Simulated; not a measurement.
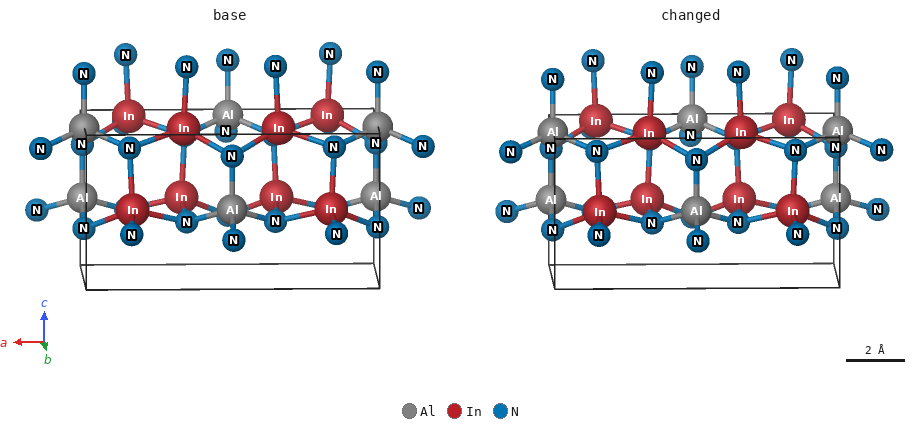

Left: a crystal of AlIn2N3 (set up in Cmc2_1). Right: the same structure after one change, at the same scale. The picture is a ball-and-stick view of the conventional cell (2 times the calculation's cell), seen from a free direction. Lengths and directions refer to the drawn axes.

Computed with DFT r2SCAN, scalar-relativistic, plane waves, PAW. (plane-wave cutoff 500 eV; k-point mesh 6 × 6 × 6; occupations gaussian; smearing width 0.02 eV; no spin polarisation)

**What distinguishes the right structure from the left one?**

Equal strain along all axes, −3.0 %, is applied. The cell is then held and the atoms relaxed.

**How do the computed properties respond?**

Energy change: +61.6 meV per atom. Pressure: 0.0 GPa before, 18.0 GPa after. The principal stresses (compression positive) are 18.4 GPa along a, 18.2 GPa along b, 17.4 GPa along c. The gap on the k-mesh goes from 1.36 to 1.75 eV. Cell: a 10.207 → 9.901 Å (−3.0 %), b 5.874 → 5.697 Å (−3.0 %), c 5.442 → 5.278 Å (−3.0 %). Volume −8.7 %. The largest moves relative to the cell, 0.014 Å, are those of N atoms. By element the largest moves are N 0.014 Å, In 0.012 Å, Al 0.007 Å. Among the bonded contacts that change: In–N 2.162 → 2.096 to 2.100 Å, Al–N 1.905 → 1.843 Å, Al–N 1.892 → 1.833 to 1.838 Å, In–N 2.175 → 2.116 Å. The space group stays Cmc2_1 (No. 36).

Wall-clock times with 12 atoms in the input, where recorded: r2SCAN single point, 55 s; r2SCAN relaxation, 3.1 min. They ran on 2 threads of AMD EPYC 7R43 (Zen 3). Launch command: `dft run input.yaml --threads 2 --pin off --max-ram 5120MiB --backend cpu --events-out ev --progress --plain --runs-dir out`. This isn't a like-for-like benchmark. The hosts were shared, so the times are rough. The program was a development build.
